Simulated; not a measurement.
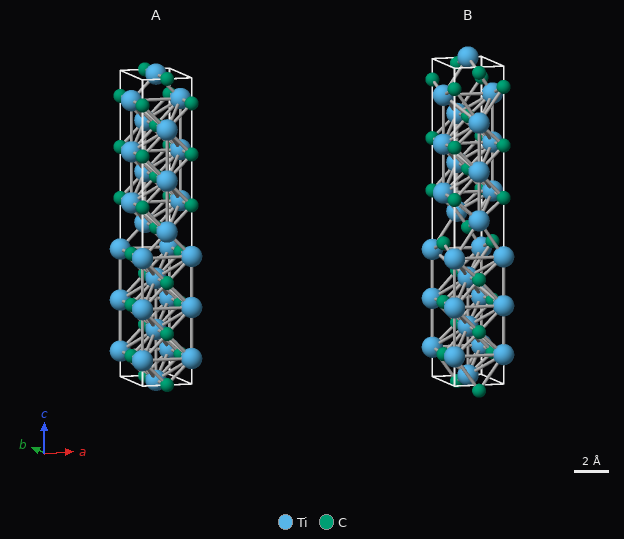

Two geometries of an interface cell of composition TiC, drawn at one scale. One is the start of a relaxation, the other its converged end. A ball-and-stick model of the cell of the calculation (origin shifted), seen slightly off an axis.

These are results of DFT PBE, scalar-relativistic, plane waves, PAW, not measurements. (plane-wave cutoff 420 eV; k-point mesh 12 × 8 × 2; occupations gaussian; smearing width 0.1 eV; no spin polarisation; cell relaxed at fixed a, b, alpha, beta, gamma; force threshold 0.02 eV/Å; at most 45 steps)

**Which of the two is the end point?**

Structure B is the relaxed one. Case: antiphase boundary on (1 1 0), species swapped. Over 6 accepted moves (9 points after the start) the energy falls by 7.711 eV per cell of the calculation. Largest force component: 7.7 eV/Å at the start, 0.0026 eV/Å at the end. The pressure goes from 4.38 to −2.49 GPa. The line search rejected the trial step at point 4 of the run, counted from 0. The SCF was repeated twice at an unchanged geometry on a basis and grid sized afresh for the cell, which shifted the energy by 20.5 meV per cell of the calculation at most. The largest moves relative to the cell, 0.34 Å, are those of C atoms. Largest moves by element: C 0.34 Å, Ti 0.32 Å. The volume changes by +3.8 %, with a unchanged at 3.064 Å, b unchanged at 4.333 Å, c 18.383 → 19.087 Å (+3.8 %). Some distances before and after: Ti–Ti 2.166 → 2.703 Å, C–Ti 2.166 → 2.603 Å, C–C 2.166 → 1.782 Å, C–Ti 2.166 → 2.018 Å. Among the angles between lasting bonds that change: Ti–C–Ti 180.0° → 146.2°, Ti–C–Ti 90.0° → 72.1°, Ti–C–Ti 90.0° → 76.4°.

Run time: the PBE cell relaxation behind this (24 atoms in its input) needed 14 min (wall time) on 2 threads of Arm Neoverse V2, with a peak memory of 1.7 GiB. Launch command: `dft run input.yaml --threads 2 --pin off --max-ram 5120MiB --backend cpu --events-out ev --progress --plain --runs-dir out`. The host was shared with other jobs. The program was a development build.
